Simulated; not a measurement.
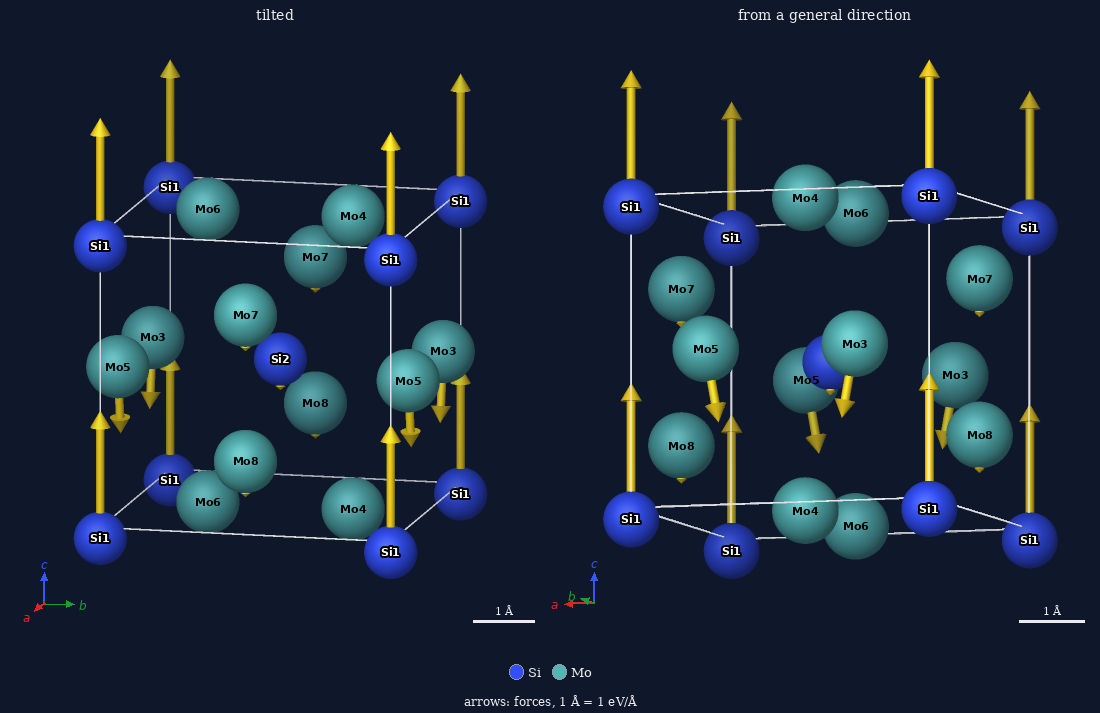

The crystal in a spheres-only representation, seen slightly off an axis and from a general direction. Thin lines show the simulation cell, with boundary atoms drawn in all their periodic places. The arrows are the computed forces on the atoms.

System: SiMo3. The numbers come from DFT PBE, scalar-relativistic, plane waves, PAW, using plane waves up to 420 eV, k-point mesh 8×8×8, Gaussian smearing of 0.15 eV, no spin polarisation.

### Is the structure at rest?

No. The atoms still feel forces of up to about 1.7 eV/Å, far above a usual threshold of 0.01 to 0.03 eV/Å.

### Which atom has the biggest force on it?

Si1, about 1.7 eV/Å.

Its origin is a structure as deposited in the Crystallography Open Database. The cell was then strained or its atoms displaced on purpose. It was the input of a calculation with the program.

Run time: the PBE single point behind this (8 atoms in its input) needed 78 s on 2 threads of AMD EPYC (Zen 3), with a peak memory of 0.8 GiB. The host was shared, so the time is rough. The program was a development build.
